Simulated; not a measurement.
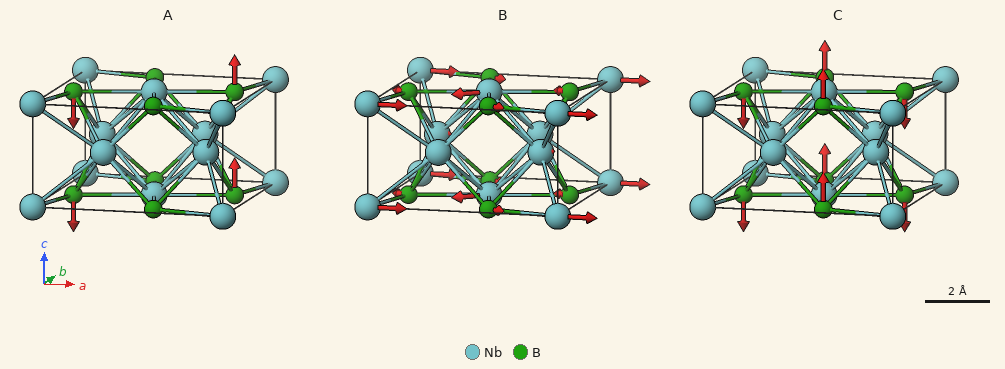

Modes of a crystal of Nb$_{3}$B$_{2}$, space group P4/mbm (No. 127), at the zone centre (one member of each degenerate set). The red arrows are the displacements of the atoms (eigenvector over the root of the mass), of arbitrary overall length and sign. The picture is a ball-and-stick view of the cell of the calculation, seen slightly off an axis.

Theory: DFT PBE, scalar-relativistic, plane waves, PAW.

The frequencies depend somewhat on the k-mesh and the smearing.

> Give the symmetry species and the selection rules of each.

A is E_g, Raman-active by symmetry (479 cm⁻¹). B is E_u, infrared-active by symmetry (231 cm⁻¹). C is B₁u, silent by symmetry (neither infrared- nor Raman-active) (481 cm⁻¹). The crystal has a centre of inversion, so no mode is both. In a metal the free carriers screen the infrared response.

The PBE phonon run behind this took 20 min of wall time on one thread of Intel Xeon 6975P-C (Granite Rapids), with a peak memory of 2 GiB. The host was shared with other jobs. The program was a development build.
